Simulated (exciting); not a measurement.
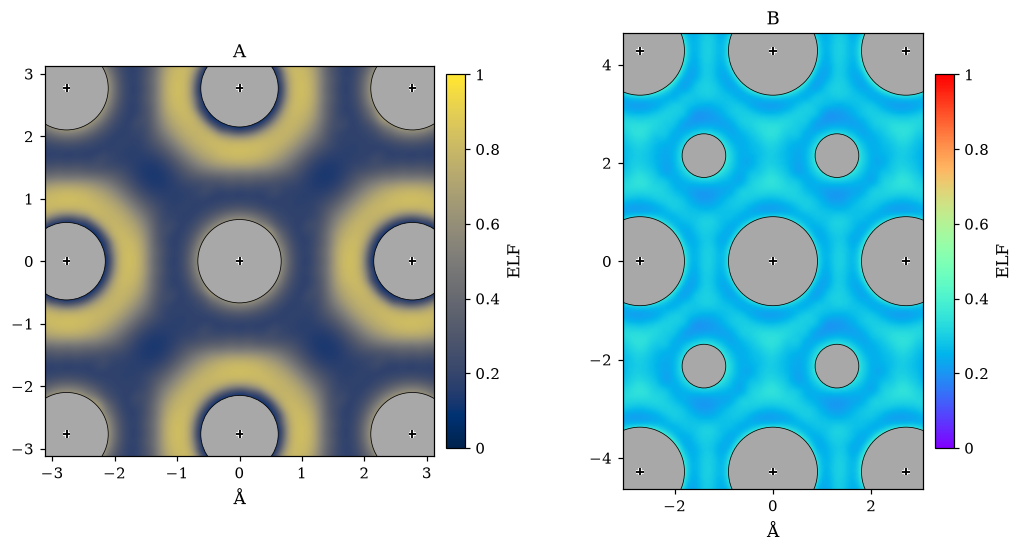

The electron localisation function of 2 systems, each on a plane through atoms (crosses mark nuclei in the plane; grey discs cover the cores).

Computed with Kohn-Sham DFT of a periodic cell, PBE, all-electron LAPW+lo, shipped species files (exciting sodium).

System 1: Ru, the (001) plane of the standardised cell. Space group P-1; not relaxed (largest force 0.4 eV/Å).

System 2: InP, the (010) plane of the conventional cell. Space group Fm-3m; a cell that goes back to a database of computed crystals (as listed there, or changed since), not necessarily the ambient phase.

Match each panel to its system.

Answer. Panel A is system 2, InP: the plane holds In and P. In–P (2.77 Å): the ELF peaks at about 0.80 in the valence shell of P, 1.0 Å from its nucleus, and drops to about 0.20 between the two atoms. Panel B is system 1, Ru: the plane holds Ru.

Run times: of two timed runs behind this (PBE single point; inputs of 2 atoms), the shorter needed 43 s of wall time and the longer 19 min, on one thread of Arm Neoverse V1 or Intel Xeon 6975P-C (Granite Rapids). The hosts were shared with other jobs, which can slow a run.
